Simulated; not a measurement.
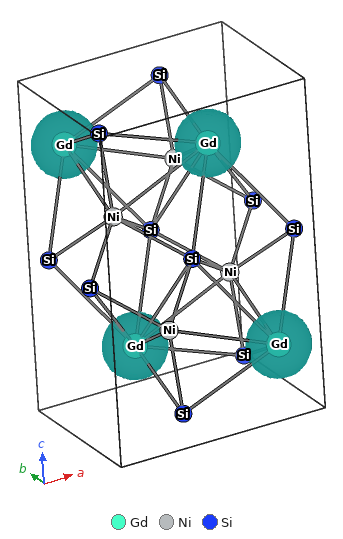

Figure 1: GdSi₂Ni. Isosurfaces of the magnetisation density (up minus down) at +0.3 (teal) and −0.3 e/Å³ (pink), seen slightly off an axis. Sticks mark near contacts.

Space group Cmcm; a structure from a database of computed crystals, not necessarily the ambient phase; spin-polarised.

Theory: DFT PBE, scalar-relativistic, plane waves, PAW.

The density is the valence pseudo-density of a PAW calculation; it isn't the true density close to the nuclei.

```
Gd Ni Si
1.0
     4.04929    0.00000    4.00266
     4.04929    0.00000   -4.00266
     2.02465    8.20286    0.00000
Gd Ni Si
4 4 8
Direct
  0.82203 0.07203 0.21189
  0.32203 0.57203 0.21189
  0.17797 0.92797 0.78811
  0.67797 0.42797 0.78811
  0.71454 0.96454 0.64185
  0.21454 0.46454 0.64185
  0.28546 0.03546 0.35815
  0.78546 0.53546 0.35815
  0.64516 0.89516 0.91938
  0.14516 0.39516 0.91938
  0.35484 0.10484 0.08062
  0.85484 0.60484 0.08062
  0.49982 0.74982 0.50070
  0.99982 0.24982 0.50070
  0.50018 0.25018 0.49930
  0.00018 0.75018 0.49930
```

**Which atoms carry the moments, and with what signs?**

The spin density sits on Gd: +7.0 μB (×4) in one cell of 16 atoms: parallel moments (a ferromagnetic arrangement) in this solution. The cell of the calculation (16 atoms) carries 28.1 μB of net spin moment. Only one sign reaches the isovalue.

The PBE single point behind this (16 atoms in its input) took 9.7 s of wall time on 8 threads of Intel Xeon 6975P-C (Granite Rapids), with a peak memory of 2 GiB. Launch command: `dft run input.yaml --threads 8 --pin off --max-ram 14336MiB --backend cpu --events-out ev --progress --plain --runs-dir out`. The host was shared, so the time is rough. The program was a development build.
